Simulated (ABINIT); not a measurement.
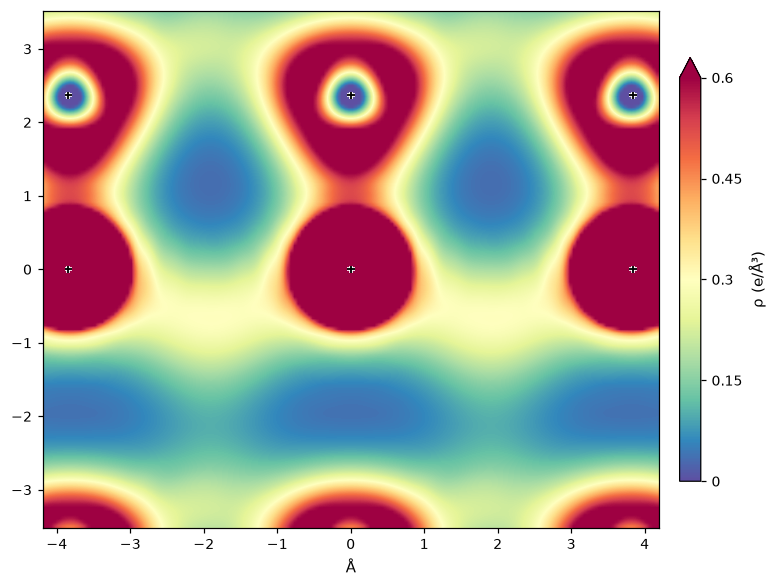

The valence electron density on a plane through atoms (crosses mark nuclei in the plane).

Computed with ABINIT 10.8.3, Kohn-Sham DFT of a periodic cell, WC, JTH PAW PBE v2.0.

Candidates:
A. GaP, a = 3.84 Å, b = 3.84 Å, c = 6.33 Å, α = 90.00°, β = 90.00°, γ = 120.00°. Space group P6₃mc; a structure from a database of computed crystals, not necessarily the ambient phase.
B. Te2Pt, a = 4.01 Å, b = 4.01 Å, c = 5.20 Å, α = 90.00°, β = 90.00°, γ = 120.00°. Space group P-3m1; not relaxed (largest force 1.0 eV/Å); computed pressure about 6 GPa in this cell.

Question: Which candidate gave the map?

Answer: Candidate A: GaP on the (010) plane of the conventional cell, which holds Ga and P. Ga–P (2.37 Å): the density is about 0.54 e/Å³ at the midpoint.

Cost: of two timed runs behind this (WC band structure), the shorter needed 72 s of wall time and the longer 2.2 min, on one thread of AMD EPYC 9R14 (Zen 4) or Intel Xeon Platinum 8488C (Sapphire Rapids). Shared hosts.
